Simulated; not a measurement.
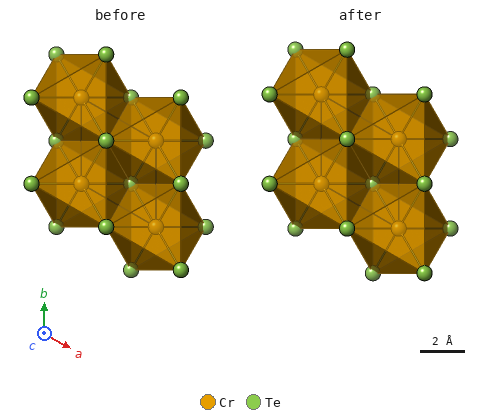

The structure of a crystal of CrTe (set up in P6_3/mmc) before (left) and after (right) a relaxation, at one scale.

The picture is a polyhedral view of the cell of the calculation, seen along the c axis.

Method: DFT PBE, scalar-relativistic, plane waves, PAW.

Input file:
```yaml
crystal:
  lattice:
    - [3.9810012417, 0.0, 0.0]
    - [-1.9905006208, 3.4476482078, 0.0]
    - [0.0, 0.0, 6.211]
  atoms:
    - { symbol: Cr, position: [0.0, 0.0, 0.0], spin: 3.75 }
    - { symbol: Cr, position: [0.0, 0.0, 0.5], spin: 3.75 }
    - { symbol: Te, position: [0.3333333333, 0.6666666667, 0.25] }
    - { symbol: Te, position: [0.6666666667, 0.3333333333, 0.75] }
basis:
  ecutwfc: 420
kpoints:
  mp_grid: { grid: [12, 12, 8] }
hamiltonian:
  xc: pbe
scf:
  occupations: { method: gaussian, width: 0.1 }
output:
  forces: true
  stress: true
  eigenvalues: true
  populations: true
magnetization:
  spin_polarized: true
relax:
  adjacent_minimum: "off"
  f_tol: 0.005
  max_steps: 80
  cell: { stress_tol: 0.05 }
```

Command:
```bash
dft run input.yaml --threads 2 --pin off --max-ram 5120MiB --backend cpu --events-out ev --progress --plain --runs-dir out
```

Describe what moved and what it gained.

Answer. The energy falls by 25.6 meV per atom in 4 accepted moves (6 points after the start). All forces vanish by symmetry, so only the cell relaxes. The pressure goes from 4.13 to 0.01 GPa. The SCF was repeated twice at an unchanged geometry on a basis and grid sized afresh for the cell, which shifted the energy by 0.6 meV per atom at most. No atom moves by more than 0.005 Å relative to the cell. The drawn cell changes as follows: a = b 3.981 → 4.129 Å (+3.7 %), c 6.211 → 6.282 Å (+1.1 %); the volume changes by +8.8 %. Near-neighbour distances that change, for instance: Cr1–Te3 2.774 → 2.855 Å. The space group stays P6_3/mmc (No. 194). The run may lie on a higher electronic state than the lowest, so the end point isn't shown to be the ground-state structure. Cost: 94 s on 2 threads of INTEL(R) XEON(R) PLATINUM 8581C CPU @ 2.10GHz (Emerald Rapids), on a shared host, peak memory 0.83 GiB.
